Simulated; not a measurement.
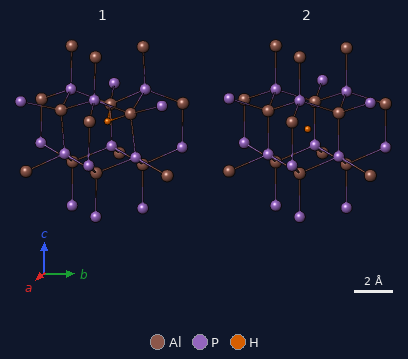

Two geometries of a defect cell of composition Al$_{16}$P$_{16}$H (cell charge −1), drawn at one scale. One is the start of a relaxation, the other its converged end. The picture is a ball-and-stick view of the atoms within 5.0 Å of the atom that moves most (axes of the conventional cell (2 times the calculation's cell) (origin shifted)), seen slightly off an axis. Lengths and directions refer to the drawn axes.

Level of theory: DFT PBEsol, scalar-relativistic, plane waves, PAW. Settings: plane-wave cutoff 420 eV; k-point mesh 2 × 2 × 2; occupations gaussian; smearing width 0.02 eV; no spin polarisation; atoms relaxed in a fixed cell; force threshold 0.02 eV/Å; at most 60 steps.

Which one is relaxed?

Structure 1 is the relaxed one. Case: H interstitial, charge -1, atoms relaxed. The H atom moves most: 0.47 Å roughly along [−1 2 3]. Largest moves by element: H 0.47 Å, Al 0.35 Å, P 0.29 Å. The cell stays as it was. Some distances before and after: Al–H 2.508 → 1.890 Å, Al–H 2.467 → 1.889 Å, Al–P 2.367 → 2.560 Å, Al–P 2.376 → 2.331 Å. New bonds form: Al–H (2.47 → 1.89 Å), Al–H (2.51 → 1.89 Å). Bond angles that change, for instance: Al–P–Al 109.4° → 86.6°, P–Al–P 109.6° → 97.6°, P–Al–P 109.4° → 98.6°. Over 10 accepted moves (11 points after the start) the energy falls by 0.569 eV per cell of the calculation. Largest force component: 0.96 eV/Å at the start, 0.012 eV/Å at the end. The line search rejected the trial step at point 6 of the run, counted from 0.

Limits of the set-up: the periodic images lie only 7.7 Å apart, so the values are limited by the cell's size; the cell is charged, on a uniform background, and energies carry no finite-size correction.

Time and hardware: the PBEsol relaxation behind this (33 atoms in its input) took 2.5 min of wall time on 4 threads of Arm Neoverse V1, with a peak memory of 2 GiB. The command was `dft run input.yaml --threads 4 --pin off --max-ram 8192MiB --backend cpu --events-out ev --progress --plain --runs-dir out`. The host was shared, so the time is rough. The program was a development build.
